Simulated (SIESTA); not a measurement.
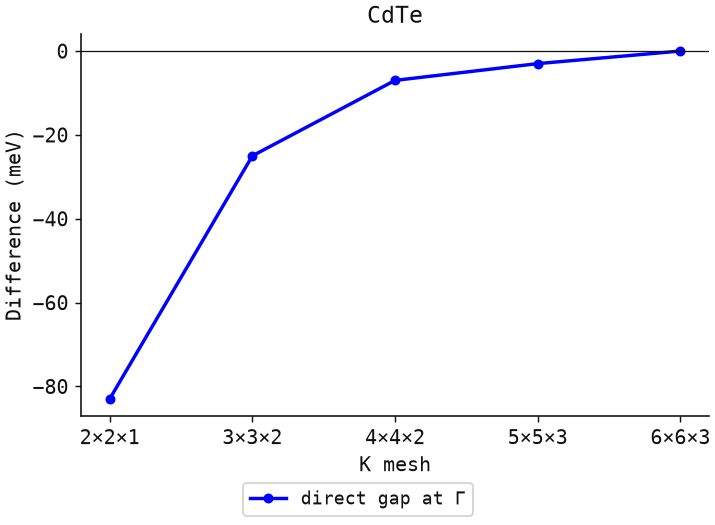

Gaps of CdTe, space group P1 (No. 1), 4 atoms in the cell, atoms moved at random, drawn with an rms of 0.05 Å (a = 4.63 Å, b = 4.63 Å, c = 7.60 Å, α = 90.00°, β = 90.00°, γ = 120.00°) as the k mesh is raised, all else fixed. The plot shows differences from the last run. Method: PBEsol, PseudoDojo 0.4 standard (PBEsol files), DZP (energy shift 0.002 Ry) basis, no spin polarisation, no spin-orbit coupling, Fermi-Dirac smearing of 0.05 eV (SIESTA 5.4.2).

Which k mesh is enough for 10 meV?

The direct gap at Γ starts −83 meV from the last run and stays within 10 meV of it from 4×4×2 on.

| k mesh | direct gap at Γ (eV) |
| --- | --- |
| 2×2×1 | 0.707 |
| 3×3×2 | 0.765 |
| 4×4×2 | 0.783 |
| 5×5×3 | 0.787 |
| 6×6×3 | 0.790 |

The basis of atomic orbitals isn't converged, which shifts gaps and empty levels. Spin-orbit coupling is left out, which matters for Te. LDA, GGA and most meta-GGA functionals understate gaps. The cell comes from a database of computed structures, and whether it is the stable form of this composition wasn't checked.

Cost: 5 timed runs behind this (PBEsol single point; inputs of 4 atoms) took 54 to 58 s of wall time each (median 56 s), on one thread of Arm Neoverse V1. Launch command: `siesta < CdTe.fdf > CdTe.out 2>&1`. The hosts were shared with other jobs.
